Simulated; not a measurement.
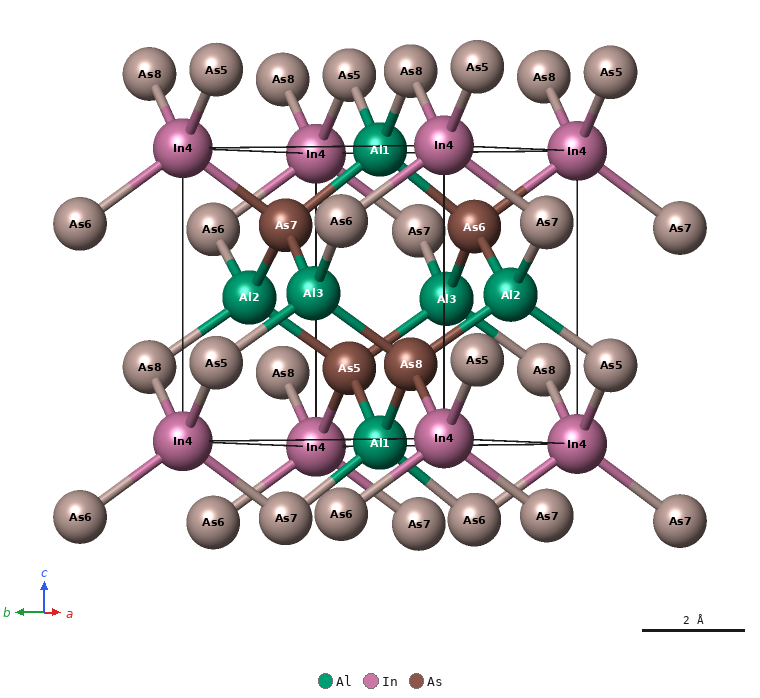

The input geometry (ball-and-stick view of the cell of the calculation, seen at an oblique angle; neighbours outside the cell are drawn fainter; atoms are numbered from 1 in the order of the input). An atom can appear more than once, as a periodic image. Near neighbours in the periodic cell (some may lie outside the picture): Al has 4 As at 2.47 Å; In has 4 As at 2.61 Å; As has 3 Al at 2.47 Å and 1 In at 2.61 Å.

**Al3InAs4: geometry relaxation**

System: Al3InAs4 (P-43m, 8 atoms in the cell).
Method: DFT r2SCAN, scalar-relativistic, plane waves, PAW, no spin polarisation.

The structure was made by swapping elements on the sites of another compound; it need not be a known phase. It belongs to a series of runs on one base structure; here: Ga -> In, N -> As on all its sites, cell and atoms relaxed. Figures and captions count atoms from 1; the log counts them from 0 in places.

**Output**
```
Engine: dft, aarch64-unknown-linux-gnu
Pseudopotentials: kind: paw
Pseudopotential: Al, paw, valence charge 3, recommended cutoff 500 eV (meta_gga), Al.paw
Pseudopotential: In, paw, valence charge 13, recommended cutoff 500 eV (meta_gga), In.paw
Pseudopotential: As, paw, valence charge 15, recommended cutoff 500 eV (meta_gga), As.paw
Functional definition: r2SCAN
  parameter k0 = 0.174
  parameter k1 = 0.065
  parameter a1 = 4.9479
  exchange = r2scan_x(k0 = k0, k1 = k1, a1 = a1)
  correlation = r2scan_c
Crystal: 8 atoms, lattice volume = 193.172 Å³
Basis set: ecut = 500 eV, 4945 PW (Γ), exchange–correlation on 180×180×180 points (64 copies of the dense FFT grid, shifted against one another)
Bands: 50, of which v1, the nominal top of the filled ones, is band 41 counted from 1 (40 counted from 0)
Symmetry: 24 space group operations
Space group: P-43m (ITA 215), of the structure as read, at distance tolerance 5.8e-5 Å
k-points: 20 of 216 (time reversal used)
Non-local potential: Al, projectors of the file, l = 0: 2, l = 1: 2, l = 2: 1
Non-local potential: In, projectors of the file, l = 0: 2, l = 1: 2, l = 2: 2, l = 3: 2
Non-local potential: As, projectors of the file, l = 0: 2, l = 1: 2, l = 2: 3, l = 3: 1
PAW form: soft (Blöchl's): semilocal exchange-correlation on the pseudo side does not see the compensation charge
PAW frozen core: Al, regenerated for the run's functional (the file was generated under x = pbe(κ = 0.804, μ = 0.2195149727645171), c = pbe(β = 0.06672455060314922))
PAW frozen core: In, regenerated for the run's functional (the file was generated under x = pbe(κ = 0.804, μ = 0.2195149727645171), c = pbe(β = 0.06672455060314922))
PAW frozen core: As, regenerated for the run's functional (the file was generated under x = pbe(κ = 0.804, μ = 0.2195149727645171), c = pbe(β = 0.06672455060314922))
PAW one-centre angular grid: Al, 302 points (default); XC on 160 Gauss nodes
PAW one-centre angular grid: In, 590 points (default); XC on 289 of its mesh's 2783 points in the sphere
PAW one-centre angular grid: As, 590 points (default); XC on 160 Gauss nodes
Initial density: superposition of atomic densities (neutral atoms: chi_scale 0, normalization atom), corrected by the library's trained network
Initial wavefunctions: pseudopotential atomic-orbital guess
Functional: x = r2scan, c = r2scan; τ floored in thin density (d = 2e-4 eV/Å³)
SCF iter   1: F=—  HF=-26695.757160 eV  |F-HF|=—  |Δ(HF+E_count)|=         —  Δρ=4.12e-3  dr2=4.11e-2  dr2_τ=3.40e-2  ethr=1.77e-3  ⟨swp⟩=8.3  Hψ=4217  notcnv=0
preconditioner: auto → Resta (q_TF=auto, 2.365 Å⁻¹)  ε∞=3.3  [insulator: Δε(μ)=1.826 eV  Ē_g=11.330 eV  σ=0.020 eV  W_gap=1.00  n_scr=32 (ndim 8)  ℏωp=17.3 eV  f_vac=0.021  D(μ)=0.00/eV (n_scr^D=0)  ε∞_Penn≈3.3]
SCF iter   2: F=—  HF=-26695.824166 eV  |F-HF|=—  |Δ(HF+E_count)|=   6.70e-2  Δρ=2.16e-3  dr2=1.20e-2  dr2_τ=1.25e-4  ethr=5.01e-5  ⟨swp⟩=3.0  Hψ=2206  notcnv=0  defer=67
SCF iter   3: F=—  HF=-26695.822282 eV  |F-HF|=—  |Δ(HF+E_count)|=   1.88e-3  Δρ=9.31e-4  dr2=2.34e-3  dr2_τ=2.64e-5  ethr=1.47e-5  ⟨swp⟩=2.9  Hψ=1779  notcnv=0  defer=67
SCF iter   4: F=—  HF=-26695.822051 eV  |F-HF|=—  |Δ(HF+E_count)|=   2.31e-4  Δρ=2.28e-4  dr2=9.40e-5  dr2_τ=2.31e-6  ethr=2.85e-6  ⟨swp⟩=2.0  Hψ=1358  notcnv=0  defer=67
SCF iter   5: F=—  HF=-26695.822063 eV  |F-HF|=—  |Δ(HF+E_count)|=   1.23e-5  Δρ=6.53e-5  dr2=1.13e-5  dr2_τ=1.87e-7  ethr=1.15e-7  ⟨swp⟩=2.0  Hψ=1193  notcnv=0  defer=67
SCF iter   6: F=—  HF=-26695.822066 eV  |F-HF|=—  |Δ(HF+E_count)|=   2.95e-6  Δρ=1.33e-5  dr2=4.35e-7  dr2_τ=5.37e-9  ethr=1.38e-8  ⟨swp⟩=2.0  Hψ=1353  notcnv=0  defer=67
SCF iter   7: F=-26695.822066 eV  HF=-26695.822066 eV  |F-HF|=5.97e-10  |Δ(HF+E_count)|=   2.36e-7  Δρ=2.74e-6  dr2=1.93e-8  dr2_τ=2.42e-10  ethr=1.22e-10  ⟨swp⟩=14.7  Hψ=7426  notcnv=0
SCF 1 converged in 7 iterations: F = -26695.822066 eV  dr2 = 1.93e-8
  greatest PAW one-centre occupation: 0.999 electrons in one spin orbital (limit 2), on the As atom at site 7 (counted from 0), in its partial waves of l = 2
relax step   1: F+E_penalty+E_count = -26695.82206614 eV  Δ(F+E_penalty+E_count) = +0.000e0 eV  max|allowed force component| = 8.326e-3 eV/Å  Δτ_max = 0.0000 Å  P = -0.031 GPa  Ω = 193.172 Å³  (7 SCF iters, dr2 threshold 1.00e-7 eV, accepted)
Initial density: handed on by an earlier stage of this run
Initial wavefunctions: pseudopotential atomic-orbital guess (no wavefunctions were taken with the density)
iter 1 solved again at ethr=1.06e-7 eV; its pass at ethr=3.10e-3 eV (dr2=8.71e-5 eV) is discarded
SCF iter   1: F=—  HF=-26695.822078 eV  |F-HF|=—  |Δ(HF+E_count)|=         —  Δρ=2.76e-6  dr2=1.90e-8  dr2_τ=2.51e-10  ethr=1.06e-7  ⟨swp⟩=3.1  Hψ=6564  notcnv=0
eigensolver tolerance schedule: the retry pair's looser diagonalisation over-reported the residual by 4571.57 of it (diagonalisation noise at 0.19 of the residual, at the tolerance the schedule requests for it); recorded, not acted on — ethr = c·dr2/N_el stays at c = 1.0e-1
preconditioner: auto → Resta (q_TF=auto, 2.365 Å⁻¹)  ε∞=3.4  [insulator: Δε(μ)=1.879 eV  Ē_g=11.277 eV  σ=0.020 eV  W_gap=1.00  n_scr=32 (ndim 8)  ℏωp=17.3 eV  f_vac=0.019  D(μ)=0.00/eV (n_scr^D=0)  ε∞_Penn≈3.4]
SCF iter   2: F=—  HF=-26695.822066 eV  |F-HF|=—  |Δ(HF+E_count)|=   1.19e-5  Δρ=1.74e-6  dr2=8.92e-9  dr2_τ=6.69e-11  ethr=2.32e-11  ⟨swp⟩=2.9  Hψ=1973  notcnv=0
SCF iter   3: F=—  HF=-26695.822066 eV  |F-HF|=—  |Δ(HF+E_count)|=   2.75e-9  Δρ=7.29e-7  dr2=1.67e-9  dr2_τ=2.19e-11  ethr=1.09e-11  ⟨swp⟩=2.0  Hψ=1191  notcnv=0
SCF iter   4: F=-26695.822066 eV  HF=-26695.822066 eV  |F-HF|=7.28e-12  |Δ(HF+E_count)|=  6.62e-10  Δρ=1.52e-7  dr2=9.31e-11  dr2_τ=7.44e-13  ethr=1.00e-12  ⟨swp⟩=5.3  Hψ=5243  notcnv=0
SCF 2 converged in 4 iterations: F = -26695.822066 eV  dr2 = 9.31e-11
  greatest PAW one-centre occupation: 0.999 electrons in one spin orbital (limit 2), on the As atom at site 6 (counted from 0), in its partial waves of l = 2
relax step   2: F+E_penalty+E_count = -26695.82206614 eV  Δ(F+E_penalty+E_count) = -5.446e-9 eV  max|allowed force component| = 8.326e-3 eV/Å  Δτ_max = 0.0000 Å  P = -0.031 GPa  Ω = 193.172 Å³  stress off target by 3.06e-2 GPa  SCF on the basis re-selected at this cell (its energy is not comparable with the rows above)  (4 SCF iters)
```

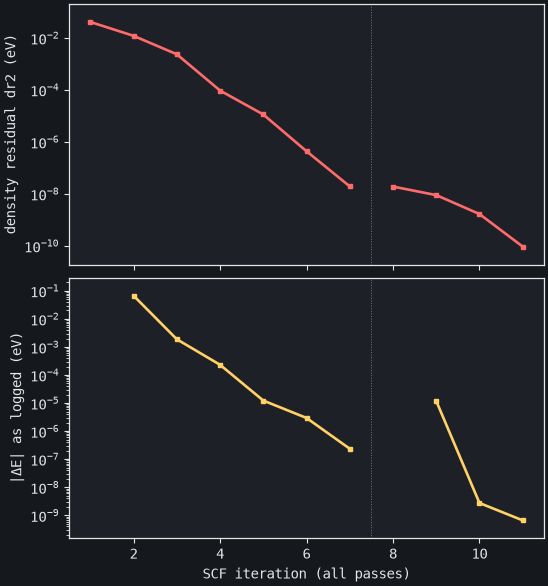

Convergence of the self-consistent field: density residual dr2 and size of the energy change against the SCF iteration. The dotted lines part the SCF passes of the relaxation: geometry steps, rejected trials and re-solves on a re-selected basis. The passes take 7 and 4 iterations.

```
basis re-selected at this cell: Δ(F+E_penalty+E_count) = -5.446e-9 eV, ΔP = +0.000 GPa vs the last step (what re-selecting the basis moved, of the pressure what is left beyond the Pulay correction that the steps carried, after the strain that the cell walked since its last selection, with what the two solves' SCF thresholds leave and, on support functions, any second-order correction that the steps lacked; it is no measure of the basis error at this ecutwfc). This SCF's stress stands 3.06e-2 GPa from its target on what of the cell is left free (relax.cell.stress_tol is 1.00e-1 GPa) and its largest allowed force component is 8.33e-3 eV/Å (relax.f_tol is 1.00e-2 eV/Å): within both
SCF converged after 4 iterations
Free energy (F): -26695.822066 eV
Harris-Foulkes:  -26695.822066 eV  (|F-HF|=7.28e-12)
Internal energy: -26695.822066 eV  (E = F + TS)
E sigma→0 (E₀):  -26695.822066 eV
Fermi energy:    7.380634 eV
--- Per-component energies (eV) ---
  E_band       = -1173.491749
  E_kinetic    = 726.565946
  E_local      = -9812.531124  (includes V_loc(G=0)·N_el)
  E_nonlocal   = -2282.875136
  E_hartree    = 5075.558535
  E_xc         = -608.408449
  E_vxc        = -537.572930  (∫ρ·V_xc dr)
  E_paw        = -12996.795928  (= ΣΔE_a)
  E_vpaw       = 553.397253  (= ΣTr[D̂ρ^β])
  E_aug_tail   = -0.000018  (compensation charges beyond the density's cutoff)
  E_vtau       = 28.407417  (kinetic-family band-sum trace: ∫τ·v_τ [+ j·A + Jᵃ·Aᵃ] dr)
  E_ewald      = -6792.291483
  E_core_change = -5.044409  (= ΣΔE_core)
  E_smearing   = -0.000000  (= −TS)
  E_closure    = -0.000000  (closes the sum)
  Σ components = -26695.822066   (vs F -26695.822066, Δ=0.00e0)
--- Forces (eV/Å), atoms counted from 1 ---
  atom   1  Al    -0.00000000     0.00000000    -0.00000000
  atom   2  Al    -0.00000000    -0.00000000     0.00000000
  atom   3  Al    -0.00000000     0.00000000     0.00000000
  atom   4  In    -0.00000000     0.00000000    -0.00000000
  atom   5  As     0.00832624     0.00832624    -0.00832624
  atom   6  As     0.00832624    -0.00832624     0.00832624
  atom   7  As    -0.00832624     0.00832624     0.00832624
  atom   8  As    -0.00832624    -0.00832624    -0.00832624
  max |Σ_I F_I| component: 2.22e-16 eV/Å
--- Stress (GPa, compression-positive) ---
       -0.030593       0.000000       0.000000
        0.000000      -0.030593      -0.000000
        0.000000      -0.000000      -0.030593
  P = ⅓ Tr σ = -0.0306 GPa (-0.306 kbar)
--- Band table (eV; the first three rows and the last of 20) ---
  k-point 0: bands = ["-28.6780", "-28.6764", "-28.6764", "-28.6764", "-28.6669", "-28.6669", "-28.6659", "-28.6659", "-28.6659", "-28.6646", "-28.6646", "-28.6646", "-28.6518", "-28.6518", "-28.6518", "-28.6518", "-28.6518", "-28.6505", "-28.6505", "-28.6505", "-8.0784", "-8.0784", "-8.0784", "-7.9326", "-7.9326", "-5.7876", "-3.7448", "-3.7448", "-3.7448", "0.8306", "0.8897", "0.8897", "4.1231", "4.1231", "4.1231", "4.2605", "4.2605", "4.2605", "6.4412", "6.4412", "6.4412", "8.3198", "8.3663", "8.3663", "8.3663", "8.5195", "9.3494", "9.3494", "11.0753", "11.0753"]
  k-point 1: bands = ["-28.6779", "-28.6765", "-28.6763", "-28.6763", "-28.6668", "-28.6667", "-28.6660", "-28.6658", "-28.6658", "-28.6647", "-28.6646", "-28.6646", "-28.6519", "-28.6517", "-28.6517", "-28.6517", "-28.6517", "-28.6506", "-28.6506", "-28.6506", "-8.0800", "-8.0791", "-8.0791", "-7.9325", "-7.9320", "-5.6911", "-3.9599", "-3.7354", "-3.7354", "0.9196", "0.9420", "1.2032", "3.9256", "3.9716", "3.9879", "3.9879", "4.3179", "4.3179", "5.6723", "6.2296", "6.2296", "8.4169", "8.8080", "8.8080", "8.8617", "9.2217", "9.6898", "9.8123", "10.7581", "11.4765"]
  k-point 2: bands = ["-28.6776", "-28.6767", "-28.6763", "-28.6763", "-28.6666", "-28.6665", "-28.6661", "-28.6657", "-28.6657", "-28.6649", "-28.6647", "-28.6647", "-28.6520", "-28.6516", "-28.6516", "-28.6516", "-28.6515", "-28.6508", "-28.6508", "-28.6508", "-8.0832", "-8.0807", "-8.0807", "-7.9322", "-7.9308", "-5.4108", "-4.4472", "-3.7164", "-3.7164", "1.0606", "1.0917", "2.0268", "3.4464", "3.5563", "3.6996", "3.6996", "4.4450", "4.5966", "4.5966", "5.7191", "5.7191", "8.7702", "9.5702", "9.9674", "9.9674", "10.0142", "10.2920", "10.8917", "10.9980", "12.4571"]
  k-point 19: bands = ["-28.6770", "-28.6767", "-28.6767", "-28.6767", "-28.6663", "-28.6663", "-28.6661", "-28.6661", "-28.6661", "-28.6647", "-28.6647", "-28.6647", "-28.6518", "-28.6518", "-28.6518", "-28.6513", "-28.6513", "-28.6513", "-28.6506", "-28.6506", "-8.0893", "-8.0893", "-8.0893", "-7.9284", "-7.9284", "-4.4346", "-4.2640", "-4.2640", "-4.2640", "0.6189", "0.8371", "0.8371", "0.8371", "5.3114", "5.3114", "5.4158", "5.4158", "5.4158", "5.9039", "5.9039", "5.9039", "8.3876", "8.7960", "8.7960", "8.7960", "11.2573", "11.2573", "11.2573", "11.5874", "11.5874"]
--- Relaxed structure (1 steps of the walk, 1 accepted, 1 SCFs on fresh bases) ---
  F+E_penalty+E_count = -26695.82206614 eV   max|allowed force component| = 8.326e-3 eV/Å   (the final SCF, on the basis selected at the relaxed cell)
  cell:  # Å, volume = 193.1720 Å³
    - [5.7807124372, 0.0, 0.0]
    - [0.0, 5.7807124372, 0.0]
    - [0.0, 0.0, 5.7807124372]
  atoms:
    - { symbol: Al, position: [0.5, 0.5, 0.0] }
    - { symbol: Al, position: [0.5, 0.0, 0.5] }
    - { symbol: Al, position: [0.0, 0.5, 0.5] }
    - { symbol: In, position: [0.0, 0.0, 0.0] }
    - { symbol: As, position: [0.7393700685, 0.7393700685, 0.2606299315] }
    - { symbol: As, position: [0.7393700685, 0.2606299315, 0.7393700685] }
    - { symbol: As, position: [0.2606299315, 0.7393700685, 0.7393700685] }
    - { symbol: As, position: [0.2606299315, 0.2606299315, 0.2606299315] }
```

**Trajectory as extended XYZ (Å, eV, eV/Å), 2 frames, from step=1 to step=2**
```
8
Lattice="5.7807 0.0000 0.0000 0.0000 5.7807 0.0000 0.0000 0.0000 5.7807" Properties=species:S:1:pos:R:3:forces:R:3 step=1 energy=-26695.82207 pressure_GPa=-0.03
Al    2.8904    2.8904    0.0000    0.0000   0.0000   0.0000
Al    2.8904    0.0000    2.8904    0.0000   0.0000   0.0000
Al    0.0000    2.8904    2.8904    0.0000   0.0000   0.0000
In    0.0000    0.0000    0.0000    0.0000   0.0000   0.0000
As    4.2741    4.2741    1.5066    0.0083   0.0083  -0.0083
As    4.2741    1.5066    4.2741    0.0083  -0.0083   0.0083
As    1.5066    4.2741    4.2741   -0.0083   0.0083   0.0083
As    1.5066    1.5066    1.5066   -0.0083  -0.0083  -0.0083
8
Lattice="5.7807 0.0000 0.0000 0.0000 5.7807 0.0000 0.0000 0.0000 5.7807" Properties=species:S:1:pos:R:3:forces:R:3 step=2 energy=-26695.82207 pressure_GPa=-0.03
Al    2.8904    2.8904    0.0000    0.0000   0.0000   0.0000
Al    2.8904    0.0000    2.8904    0.0000   0.0000   0.0000
Al    0.0000    2.8904    2.8904    0.0000   0.0000   0.0000
In    0.0000    0.0000    0.0000    0.0000   0.0000   0.0000
As    4.2741    4.2741    1.5066    0.0083   0.0083  -0.0083
As    4.2741    1.5066    4.2741    0.0083  -0.0083   0.0083
As    1.5066    4.2741    4.2741   -0.0083   0.0083   0.0083
As    1.5066    1.5066    1.5066   -0.0083  -0.0083  -0.0083
```

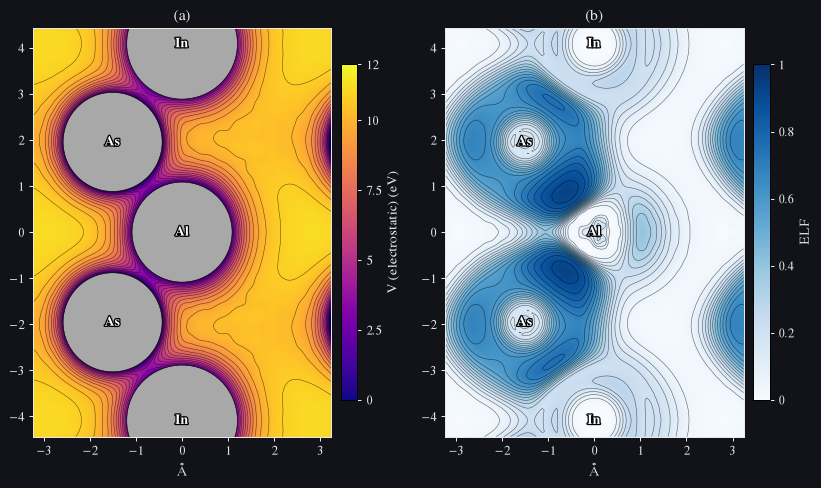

(a) electrostatic potential energy of an electron; (b) ELF on the (101) plane of the conventional cell. Grey discs, where drawn, cover atomic cores. Atoms in the plane: Al, In and As. In–As (2.61 Å): the ELF is about 0.60 at the midpoint. Outside the cores the potential energy rises away from the atoms and is highest about 2.4 Å from the nearest atoms; outside the discs it spans about 10 eV, and its zero is arbitrary. In a PAW calculation such maps are meaningful between the atoms, not at the nuclei.

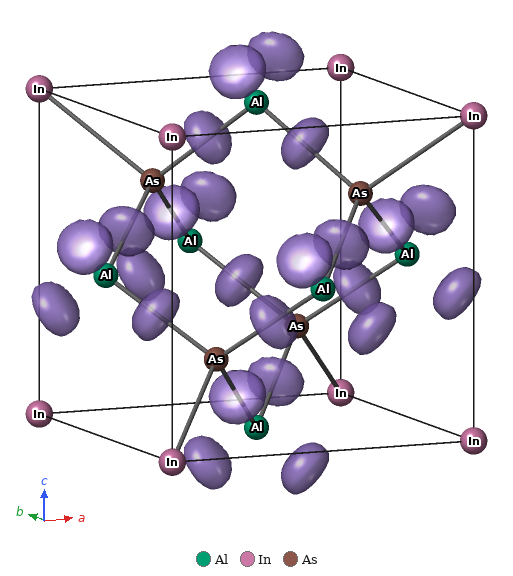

Isosurface of the electron localisation function at 0.85 (purple), seen slightly off an axis. Only the valence region is drawn (cores and ρ < 0.01 e/Å³ removed). Sticks mark near contacts. The outline is the cell set on symmetry axes. In–As (2.61 Å): the ELF is about 0.60 at the midpoint.

The run was set up as follows.

**Input**
```yaml
crystal:
  lattice:
    - [5.7807124372, 0.0, 0.0]
    - [0.0, 5.7807124372, 0.0]
    - [0.0, 0.0, 5.7807124372]
  atoms:
    - { symbol: Al, position: [0.5, 0.5, 0.0] }
    - { symbol: Al, position: [0.5, 0.0, 0.5] }
    - { symbol: Al, position: [0.0, 0.5, 0.5] }
    - { symbol: In, position: [0.0, 0.0, 0.0] }
    - { symbol: As, position: [0.7393700685, 0.7393700685, 0.2606299315] }
    - { symbol: As, position: [0.7393700685, 0.2606299315, 0.7393700685] }
    - { symbol: As, position: [0.2606299315, 0.7393700685, 0.7393700685] }
    - { symbol: As, position: [0.2606299315, 0.2606299315, 0.2606299315] }
basis:
  ecutwfc: 500
kpoints:
  mp_grid: { grid: [6, 6, 6] }
hamiltonian:
  xc: r2scan
scf:
  occupations: { method: gaussian, width: 0.02 }
output:
  forces: true
  stress: true
  eigenvalues: true
  write_density: true
  write_potential: true
  elf: true
  volumetric_format: npy
relax:
  adjacent_minimum: "off"
  f_tol: 0.01
  max_steps: 60
  cell: { stress_tol: 0.1 }
```

Command:
```bash
dft run input.yaml --threads 2 --pin off --max-ram 5120MiB --backend cpu --events-out ev --progress --plain --runs-dir out
```

**Summary**

- outcome: converged
- space group (tolerance 0.01 Å): P-43m (215)
- electrons treated: 82
- free energy: −26695.8221 eV
- Fermi energy: 7.381 eV
- gap on the k-point mesh: 1.88 eV
- pressure: −0.03 GPa
- final volume: 193.17 Å³
- largest force (length of the vector) at the end: 0.014 eV/Å
- final cell: a = 5.781 Å, b = 5.781 Å, c = 5.781 Å, α = 90.00°, β = 90.00°, γ = 90.00°
- hardware: 2 threads of Arm Neoverse V1, 24 GiB of memory available, shared host
- wall time: 50 s (CPU time 98 s)
- peak memory: 0.84 GiB
